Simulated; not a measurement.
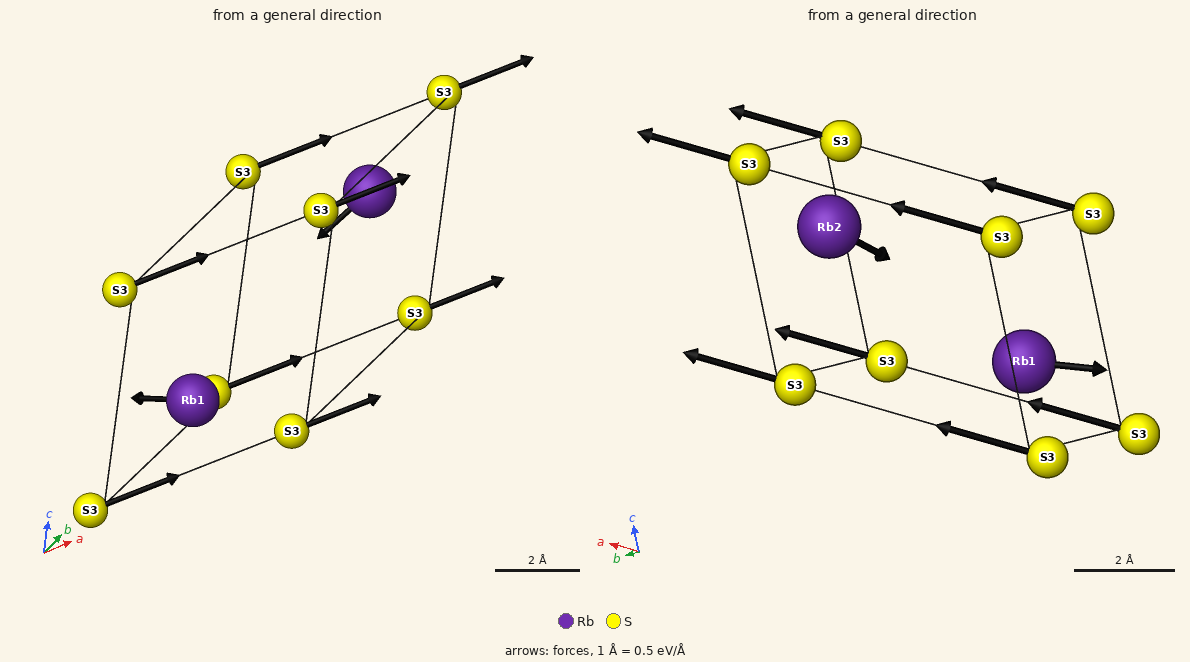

The figure gives a spheres-only picture of the atoms, viewed from two general directions. The simulation cell is drawn as a box. The arrows are the computed forces on the atoms.

System: Rb₂S. Setup: DFT PBE, scalar-relativistic, plane waves, PAW; a cutoff energy of 420 eV, k-point mesh 6×6×6, Gaussian smearing of 0.05 eV, no spin polarisation.

Q: Is this an equilibrium geometry?

A: No. The atoms still feel forces of up to about 1 eV/Å, far above a usual threshold of 0.01 to 0.03 eV/Å.

Q: Where does the largest force act?

A: S3, about 1 eV/Å.

Q: How do the mean forces compare between the elements?

A: Mean magnitudes: about Rb 0.56 eV/Å, S 1 eV/Å.

The initial geometry was a structure as deposited in the Crystallography Open Database. The cell was then strained or its atoms displaced on purpose. The program was used for an electronic-structure calculation on it.

The PBE single point behind this (3 atoms in its input) needed 9 s of wall time on one thread (processor not recorded). The command was `dft run input.yaml --threads 1 --pin off --max-ram 1228MiB --backend cpu --events-out ev --progress --plain --runs-dir out`. The program was a development build.
